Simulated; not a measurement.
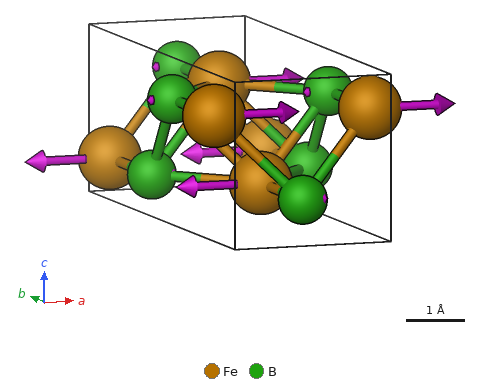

The lowest optical mode of crystalline FeB, space group Cmcm (No. 63), at the zone centre. The purple arrows are the displacements of the atoms (eigenvector over the root of the mass), of arbitrary overall length and sign. A ball-and-stick model of the conventional cell (2 times the calculation's cell), seen slightly off an axis. Lengths and directions refer to the drawn axes.

Method: DFT PBE, scalar-relativistic, plane waves, PAW. (plane-wave cutoff 420 eV; k-point mesh 16 × 16 × 16; occupations gaussian; smearing width 0.2 eV; collinear spin)

The frequencies depend somewhat on the k-mesh and the smearing.

Is the structure stable against all modes at this point?

Yes: this softest mode has a real frequency, and so have all others here. That speaks for this wave vector alone: the rest of the zone isn't judged here. This is the B₁g mode at 230 cm⁻¹, the lowest optical level, Raman-active by symmetry. All motion is along a; atoms of one kind move against one another, with no net shift of any sublattice.

Run time: the PBE phonon run behind this needed 28 min of wall time on one thread of Intel Xeon Platinum 8488C (Sapphire Rapids), with a peak memory of 1.9 GiB. The host was shared, so the time is rough. The program was a development build.
